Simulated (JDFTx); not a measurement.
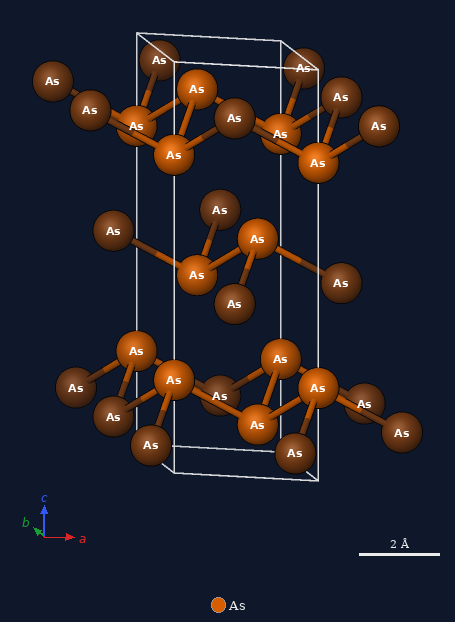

*The input geometry (ball-and-stick view of the cell 3 times as large as that of the calculation, set on its symmetry axes, seen slightly off an axis; neighbours outside the cell are drawn fainter).*

Near neighbours in the crystal (not all of them lie inside the picture): As has 3 As at 2.51 Å.

**As: geometry relaxation (part 1 of 4)**

System: As (R-3m, 2 atoms in the cell).
Method: Kohn-Sham DFT of a periodic cell, PBEsol, PseudoDojo-SR-PBEsol-0.4.1-standard, no spin polarisation (JDFTx 1.7.0 (patched build)).

The structure derives from an entry of the Crystallography Open Database.

The program's output
```
*************** JDFTx 1.7.0 (patched build) ***************

Input parsed successfully to the following command list (including defaults):
[... the input with its defaults ...]

---------- Setting up symmetries ----------

Non-trivial transmission matrix:
[   1   0   0  ]
[  -1   1   0  ]
[   0  -1   1  ]
with reduced lattice vectors:
[      7.108382     -3.554191      0.000000  ]
[      0.000000      6.156039     -4.104026  ]
[      0.000000      0.000000      6.640615  ]

Found 12 point-group symmetries of the bravais lattice
Found 12 space-group symmetries with basis
Applied RMS atom displacement 0 bohrs to make symmetries exact.

---------- Initializing the Grid ----------
R =
[      3.55419     -3.55419            0  ]
[      2.05201      2.05201     -4.10403  ]
[      6.64061      6.64061      6.64061  ]
unit cell volume = 290.59
G =
[   0.883912   0.510327   0.315392  ]
[  -0.883912   0.510327   0.315392  ]
[ 6.89868e-18   -1.02065   0.315392  ]
Minimum fftbox size, Smin = [  68  68  68  ]
Chosen fftbox size, S = [  70  70  70  ]

---------- Initializing tighter grid for wavefunction operations ----------
R =
[      3.55419     -3.55419            0  ]
[      2.05201      2.05201     -4.10403  ]
[      6.64061      6.64061      6.64061  ]
unit cell volume = 290.59
G =
[   0.883912   0.510327   0.315392  ]
[  -0.883912   0.510327   0.315392  ]
[ 6.89868e-18   -1.02065   0.315392  ]
Minimum fftbox size, Smin = [  48  48  48  ]
Chosen fftbox size, S = [  48  48  48  ]

---------- Exchange Correlation functional ----------
Initalized PBEsol GGA exchange.
Initalized PBEsol GGA correlation.

---------- Setting up pseudopotentials ----------
Width of ionic core gaussian charges (only for fluid interactions / plotting) set to 0

Reading pseudopotential file 'pseudo/As.upf':
  'As' pseudopotential, 'PBESOL' functional
  Generated using ONCVPSP code by D. R. Hamann
  15 valence electrons, 3 orbitals, 6 projectors, 1001 radial grid points, with lMax = 2
    3D    l: 2   occupation: 10.0   eigenvalue: -1.493596
    4S    l: 0   occupation:  2.0   eigenvalue: -0.532985
    4P    l: 1   occupation:  3.0   eigenvalue: -0.190970
  Core radius for overlap checks: 1.74 bohrs.

Initialized 1 species with 2 total atoms.

Folded 1 k-points by 7x7x7 to 343 k-points.

---------- Setting up k-points, bands, fillings ----------
Reduced to 44 k-points under symmetry.
Computing the number of bands and number of electrons
Calculating initial fillings.
nElectrons:  30.000000   nBands: 22   nStates: 44

----- Setting up reduced wavefunction bases (one per k-point) -----
average nbasis = 3777.315 , ideal nbasis = 3777.882

---------- Setting up ewald sum ----------
Optimum gaussian width for ewald sums = 2.408321 bohr.
Real space sum over 1331 unit cells with max indices [  5  5  5  ]
Reciprocal space sum over 2197 terms with max indices [  6  6  6  ]

---------- Allocating electronic variables ----------
Initializing wave functions:  linear combination of atomic orbitals
Note: number of bands (22) exceeds available atomic orbitals (18)
As pseudo-atom occupations:   s ( 2 )  p ( 3 )  d ( 10 )
	FillingsUpdate:  mu: +0.411214804  nElectrons: 30.000000
LCAOMinimize: Iter:   0  F: -191.8875755332111908  |grad|_K:  5.113e-04  alpha:  1.000e+00
	FillingsUpdate:  mu: +0.412609824  nElectrons: 30.000000
LCAOMinimize: Iter:   1  F: -191.8894158141936259  |grad|_K:  9.125e-06  alpha:  6.479e-01  linmin: -3.052e-02  cgtest:  5.213e-02
LCAOMinimize: Encountered beta<0, resetting CG.
	FillingsUpdate:  mu: +0.412567506  nElectrons: 30.000000
LCAOMinimize: Iter:   2  F: -191.8894166227834148  |grad|_K:  2.714e-07  alpha:  9.121e-01  linmin:  3.394e-03  cgtest: -7.954e-03
	FillingsUpdate:  mu: +0.412567774  nElectrons: 30.000000
LCAOMinimize: Iter:   3  F: -191.8894166235460546  |grad|_K:  1.237e-08  alpha:  9.725e-01  linmin: -1.167e-03  cgtest:  2.963e-02
LCAOMinimize: Converged (|Delta F|<1.000000e-06 for 2 iters).

--------- Lattice Minimization ---------

-------- Electronic minimization -----------
Will mix electronic density at each iteration.
	FillingsUpdate:  mu: +0.412567774  nElectrons: 30.000000
	FillingsUpdate:  mu: +0.397173363  nElectrons: 30.000000
SCF: Cycle:  0   F: -191.939609487799657   dF: -5.019e-02   |Residual|: 5.857e-02   |deigs|: 2.575e-01
	FillingsUpdate:  mu: +0.398416649  nElectrons: 30.000000
SCF: Cycle:  1   F: -191.944734521396867   dF: -5.125e-03   |Residual|: 2.362e-02   |deigs|: 4.965e-03
	FillingsUpdate:  mu: +0.399453477  nElectrons: 30.000000
SCF: Cycle:  2   F: -191.945263070438386   dF: -5.285e-04   |Residual|: 9.734e-03   |deigs|: 1.183e-03
	FillingsUpdate:  mu: +0.399978436  nElectrons: 30.000000
SCF: Cycle:  3   F: -191.945289572694406   dF: -2.650e-05   |Residual|: 1.663e-03   |deigs|: 5.888e-04
	FillingsUpdate:  mu: +0.400066869  nElectrons: 30.000000
SCF: Cycle:  4   F: -191.945291281376939   dF: -1.709e-06   |Residual|: 7.030e-04   |deigs|: 1.201e-04
	FillingsUpdate:  mu: +0.400090069  nElectrons: 30.000000
SCF: Cycle:  5   F: -191.945292268154702   dF: -9.868e-07   |Residual|: 1.226e-04   |deigs|: 9.161e-05
	FillingsUpdate:  mu: +0.400100279  nElectrons: 30.000000
SCF: Cycle:  6   F: -191.945292473145372   dF: -2.050e-07   |Residual|: 5.157e-05   |deigs|: 3.295e-05
	FillingsUpdate:  mu: +0.400104774  nElectrons: 30.000000
SCF: Cycle:  7   F: -191.945292598727377   dF: -1.256e-07   |Residual|: 2.389e-05   |deigs|: 2.873e-05
	FillingsUpdate:  mu: +0.400104825  nElectrons: 30.000000
SCF: Cycle:  8   F: -191.945292633639099   dF: -3.491e-08   |Residual|: 6.337e-06   |deigs|: 2.061e-05
	FillingsUpdate:  mu: +0.400105016  nElectrons: 30.000000
SCF: Cycle:  9   F: -191.945292656732363   dF: -2.309e-08   |Residual|: 4.975e-06   |deigs|: 8.373e-05
	FillingsUpdate:  mu: +0.400105117  nElectrons: 30.000000
SCF: Cycle: 10   F: -191.945292661748852   dF: -5.016e-09   |Residual|: 3.127e-06   |deigs|: 4.463e-05
	FillingsUpdate:  mu: +0.400105136  nElectrons: 30.000000
SCF: Cycle: 11   F: -191.945292665759069   dF: -4.010e-09   |Residual|: 8.334e-07   |deigs|: 4.586e-05
	FillingsUpdate:  mu: +0.400105104  nElectrons: 30.000000
SCF: Cycle: 12   F: -191.945292666636050   dF: -8.770e-10   |Residual|: 5.819e-07   |deigs|: 2.274e-05
	FillingsUpdate:  mu: +0.400105102  nElectrons: 30.000000
SCF: Cycle: 13   F: -191.945292667306177   dF: -6.701e-10   |Residual|: 8.223e-07   |deigs|: 2.955e-05
SCF: Converged (|Delta E|<1.000000e-09 for 2 iters).

Setting wave functions to eigenvectors of Hamiltonian
# Lattice vectors:
R =
[      3.55419     -3.55419            0  ]
[      2.05201      2.05201     -4.10403  ]
[      6.64061      6.64061      6.64061  ]
unit cell volume = 290.59

# Strain tensor in Cartesian coordinates:
[            0            0            0  ]
[            0            0            0  ]
[            0            0            0  ]

# Stress tensor in Cartesian coordinates [Eh/a0^3]:
[ -2.06981e-05            0            0  ]
[            0 -2.06981e-05            0  ]
[            0            0  1.57456e-05  ]

# Ionic positions in lattice coordinates:
ion As   0.226000000000000   0.226000000000000   0.226000000000000 1
ion As   0.774000000000000   0.774000000000000   0.774000000000000 1

# Forces in Cartesian coordinates:
force As   0.000000000000000  -0.000000000000000   0.006597905747847 1
force As  -0.000000000000001  -0.000000000000000  -0.006597905747847 1

# Energy components:
   Eewald =     -119.6707659008737465
       EH =       60.0741669669846203
     Eloc =     -153.0794462890880254
      Enl =     -104.5244610105270056
      Exc =      -47.0109793544068992
 Exc_core =       19.9206482687061097
       KE =      152.3456348556013040
-------------------------------------
     Etot =     -191.9452024636036640
       TS =        0.0000902037024987
-------------------------------------
        F =     -191.9452926673061768

LatticeMinimize: Iter:   0  F: -191.945292667306177  |grad|_K:  9.444e-03

#--- Lowdin population analysis ---
# oxidation-state As +0.037 +0.037

-------- Electronic minimization -----------
Will mix electronic density at each iteration.
	FillingsUpdate:  mu: +0.400105102  nElectrons: 30.000000
	FillingsUpdate:  mu: +0.400121417  nElectrons: 30.000000
SCF: Cycle:  0   F: -191.945371979318395   dF: -3.166e-05   |Residual|: 9.534e-04   |deigs|: 6.156e-05
	FillingsUpdate:  mu: +0.400092249  nElectrons: 30.000000
SCF: Cycle:  1   F: -191.945373372022431   dF: -1.393e-06   |Residual|: 3.539e-04   |deigs|: 3.179e-05
	FillingsUpdate:  mu: +0.400076707  nElectrons: 30.000000
SCF: Cycle:  2   F: -191.945373555392507   dF: -1.834e-07   |Residual|: 1.602e-04   |deigs|: 1.630e-05
	FillingsUpdate:  mu: +0.400069867  nElectrons: 30.000000
SCF: Cycle:  3   F: -191.945373570959191   dF: -1.557e-08   |Residual|: 3.326e-05   |deigs|: 6.862e-06
	FillingsUpdate:  mu: +0.400067302  nElectrons: 30.000000
SCF: Cycle:  4   F: -191.945373574614422   dF: -3.655e-09   |Residual|: 1.631e-05   |deigs|: 3.822e-06
	FillingsUpdate:  mu: +0.400066806  nElectrons: 30.000000
SCF: Cycle:  5   F: -191.945373575558818   dF: -9.444e-10   |Residual|: 2.464e-06   |deigs|: 9.955e-06
	FillingsUpdate:  mu: +0.400066704  nElectrons: 30.000000
SCF: Cycle:  6   F: -191.945373575903176   dF: -3.444e-10   |Residual|: 1.036e-06   |deigs|: 1.111e-05
SCF: Converged (|Delta E|<1.000000e-09 for 2 iters).

Setting wave functions to eigenvectors of Hamiltonian
# Lattice vectors:
R =
[      3.55468     -3.55468            0  ]
[      2.05229      2.05229     -4.10459  ]
[      6.63992      6.63992      6.63992  ]
unit cell volume = 290.639

# Strain tensor in Cartesian coordinates:
[  0.000137096            0            0  ]
[            0  0.000137096            0  ]
[            0            0 -0.000104292  ]

# Stress tensor in Cartesian coordinates [Eh/a0^3]:
[ -1.51369e-05            0            0  ]
[            0 -1.51369e-05            0  ]
[            0            0  2.41899e-05  ]

# Ionic positions in lattice coordinates:
ion As   0.226331189505376   0.226331189505376   0.226331189505368 1
ion As   0.773668810494624   0.773668810494624   0.773668810494632 1

# Forces in Cartesian coordinates:
force As  -0.000000000000001  -0.000000000000002   0.005356100196680 1
force As  -0.000000000000000   0.000000000000001  -0.005356100196680 1

# Energy components:
   Eewald =     -119.7148725042028303
       EH =       60.0295418459829975
     Eloc =     -152.9889149112184157
      Enl =     -104.5258896606794536
      Exc =      -47.0098946334319763
 Exc_core =       19.9206483030177921
       KE =      152.3440983205785528
-------------------------------------
     Etot =     -191.9452832399533690
       TS =        0.0000903359498071
-------------------------------------
        F =     -191.9453735759031758

LatticeMinimize: Iter:   1  F: -191.945373575903176  |grad|_K:  7.706e-03  alpha:  1.000e+00  linmin: -6.450e-01

#--- Lowdin population analysis ---
# oxidation-state As +0.037 +0.037

-------- Electronic minimization -----------
Will mix electronic density at each iteration.
	FillingsUpdate:  mu: +0.400066704  nElectrons: 30.000000
	FillingsUpdate:  mu: +0.404292717  nElectrons: 30.000000
SCF: Cycle:  0   F: -191.852866725375321   dF: -6.903e-01   |Residual|: 3.841e-01   |deigs|: 3.067e-02
	FillingsUpdate:  mu: +0.402872005  nElectrons: 30.000000
SCF: Cycle:  1   F: -191.938942553221835   dF: -8.608e-02   |Residual|: 1.293e-01   |deigs|: 5.980e-03
	FillingsUpdate:  mu: +0.401528009  nElectrons: 30.000000
SCF: Cycle:  2   F: -191.945444368663857   dF: -6.502e-03   |Residual|: 3.752e-02   |deigs|: 2.281e-03
	FillingsUpdate:  mu: +0.401445239  nElectrons: 30.000000
SCF: Cycle:  3   F: -191.945538002240966   dF: -9.363e-05   |Residual|: 7.888e-03   |deigs|: 4.571e-04
	FillingsUpdate:  mu: +0.401284711  nElectrons: 30.000000
SCF: Cycle:  4   F: -191.945569563439790   dF: -3.156e-05   |Residual|: 1.979e-03   |deigs|: 2.357e-04
	FillingsUpdate:  mu: +0.401277580  nElectrons: 30.000000
SCF: Cycle:  5   F: -191.945572868762014   dF: -3.305e-06   |Residual|: 6.723e-04   |deigs|: 8.584e-05
	FillingsUpdate:  mu: +0.401277602  nElectrons: 30.000000
SCF: Cycle:  6   F: -191.945573327304118   dF: -4.585e-07   |Residual|: 2.001e-04   |deigs|: 1.892e-05
	FillingsUpdate:  mu: +0.401279571  nElectrons: 30.000000
SCF: Cycle:  7   F: -191.945573429823639   dF: -1.025e-07   |Residual|: 5.681e-05   |deigs|: 6.199e-06
	FillingsUpdate:  mu: +0.401279078  nElectrons: 30.000000
SCF: Cycle:  8   F: -191.945573470446590   dF: -4.062e-08   |Residual|: 1.225e-05   |deigs|: 3.606e-06
	FillingsUpdate:  mu: +0.401279112  nElectrons: 30.000000
SCF: Cycle:  9   F: -191.945573485614176   dF: -1.517e-08   |Residual|: 9.732e-06   |deigs|: 2.098e-06
	FillingsUpdate:  mu: +0.401278920  nElectrons: 30.000000
SCF: Cycle: 10   F: -191.945573491413796   dF: -5.800e-09   |Residual|: 1.456e-05   |deigs|: 2.188e-06
	FillingsUpdate:  mu: +0.401279172  nElectrons: 30.000000
SCF: Cycle: 11   F: -191.945573493907744   dF: -2.494e-09   |Residual|: 3.237e-06   |deigs|: 2.777e-06
	FillingsUpdate:  mu: +0.401279181  nElectrons: 30.000000
SCF: Cycle: 12   F: -191.945573494753575   dF: -8.458e-10   |Residual|: 1.177e-06   |deigs|: 2.573e-06
	FillingsUpdate:  mu: +0.401279203  nElectrons: 30.000000
SCF: Cycle: 13   F: -191.945573495227507   dF: -4.739e-10   |Residual|: 1.417e-06   |deigs|: 2.874e-06
SCF: Converged (|Delta E|<1.000000e-09 for 2 iters).

Setting wave functions to eigenvectors of Hamiltonian
# Lattice vectors:
R =
[      3.55574     -3.55574            0  ]
[      2.05291      2.05291     -4.10581  ]
[      6.62385      6.62385      6.62385  ]
unit cell volume = 290.109

# Strain tensor in Cartesian coordinates:
[  0.000435447            0            0  ]
[            0  0.000435447  1.27018e-14  ]
[            0   1.2773e-14  -0.00252526  ]

# Stress tensor in Cartesian coordinates [Eh/a0^3]:
[  1.12814e-06            0            0  ]
[            0  1.12814e-06            0  ]
[            0            0  5.48148e-05  ]

# Ionic positions in lattice coordinates:
ion As   0.227747375808168   0.227747375808168   0.227747375808125 1
ion As   0.772252624191832   0.772252624191832   0.772252624191875 1

# Forces in Cartesian coordinates:
force As   0.000000000000000  -0.000000000000001   0.000737840316599 1
force As  -0.000000000000001   0.000000000000000  -0.000737840316599 1

# Energy components:
   Eewald =     -120.0043863001149305
       EH =       59.7769319943432293
     Eloc =     -152.4408426680105322
      Enl =     -104.5313582260800302
      Exc =      -47.0068029779082011
 Exc_core =       19.9206483999762440
       KE =      152.3403276504263033
-------------------------------------
     Etot =     -191.9454821273679102
       TS =        0.0000913678595882
-------------------------------------
        F =     -191.9455734952275066

LatticeMinimize: Iter:   2  F: -191.945573495227507  |grad|_K:  2.619e-03  alpha:  1.000e+00  linmin: -1.254e-01

#--- Lowdin population analysis ---
# oxidation-state As +0.036 +0.036
```

The command was `jdftx -c 1 -i As.in -o As.out`.
